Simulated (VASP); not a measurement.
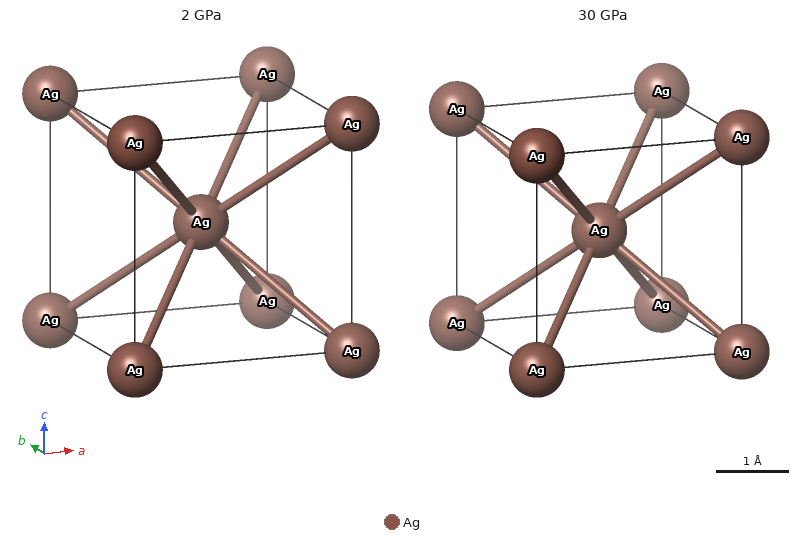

Solid Ag (set up in Im-3m), relaxed (cell and atoms) at several target pressures. The picture shows the first and the last member. Style: ball-and-stick. Shown: the conventional cell (2 times the calculation's cell), slightly off an axis. Lengths and directions refer to the drawn axes.

Computed with VASP 6.6.1: PBE, VASP PAW PBE potentials, recommended. Set-up: plane-wave cutoff 600 eV; k-point mesh 11 × 11 × 11; occupations fermi-dirac; smearing width 0.05 eV; no spin polarisation.

```tsv
pressure (GPa)	volume (Å³/atom)	a (Å)
2	17.585	3.276
5	?	?
10	16.464	3.205
20	15.499	3.141
30	14.790	3.093
```

> Estimate the missing row from the others, and compare with the calculation.

A parabola through three neighbouring rows (2, 10, 20) gives, with Lagrange weights, (0.5208)(17.585) + (0.5625)(16.464) + (−0.0833)(15.499) = 17.128 Å³/atom. The calculation gives 17.111 Å³/atom (a = 3.247 Å). The estimate is 0.017 Å³/atom too high. From the first member to the last: Ag–Ag 2.837 → 2.678 Å.

The whole series:

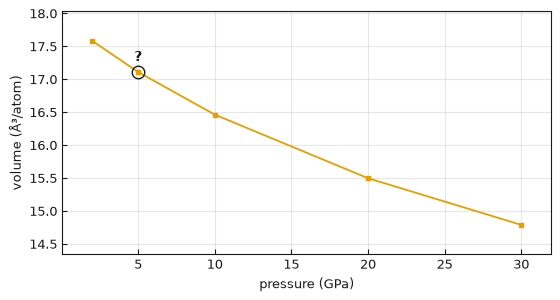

Time and hardware: 5 timed runs behind this (PBE cell relaxation) needed 23 to 52 s of wall time each (median 36 s), on one MPI rank of Intel Xeon Platinum 8259CL (Skylake/Cascade Lake). Launch command: `mpirun -np 1 vasp_std > vasp.out`. The hosts were shared, so the times are rough.
